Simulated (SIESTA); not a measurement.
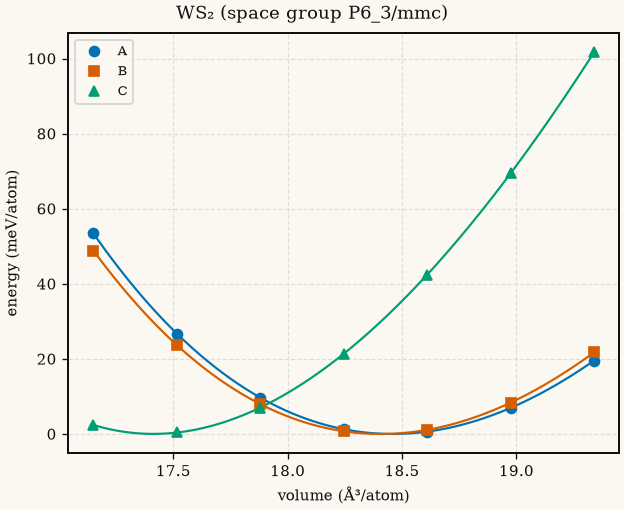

The figure shows the energy against volume, with one curve for each functional, for WS₂ (space group P6_3/mmc). The labels are replaced by letters. In alphabetical order the cases are: PBE; PBE + D3(BJ); vdW-DF-cx.

How it was computed, with SIESTA 5.4.2: DFT in numerical atomic orbitals with pseudopotentials, no spin polarisation; energies at scaled volumes of the given cell, shape and fractions fixed, counted from the fit's minimum, third-order Birch-Murnaghan fit. All runs: no spin polarisation.

```json
{"setting": "k mesh", "value": "7×7×2"}
{"setting": "occupations", "value": "Fermi–Dirac"}
{"setting": "smearing width", "value": "0.05 eV"}
```

Which letter stands for which functional?

A: vdW-DF-cx; B: PBE + D3(BJ); C: PBE.

Caveats: mulliken charges mean little with such far-reaching orbitals (PBE + D3(BJ), PBE); short basis over semicore shells (vdW-DF-cx, PBE + D3(BJ)); the atomic fractions, and in a volume scan the shape, are frozen while scaling, which makes layered, chain and framework solids too stiff.

Timing: 17 timed runs behind this (inputs of 6 atoms) needed 76 s to 14 min of wall time each (median 85 s), on one thread of Arm Neoverse V2. For example: PBE single point (7 runs), 80 to 87 s each; vdW-DF-cx equation of state, 14 min. Each time covers all that its run computed. The hosts were shared with other jobs.
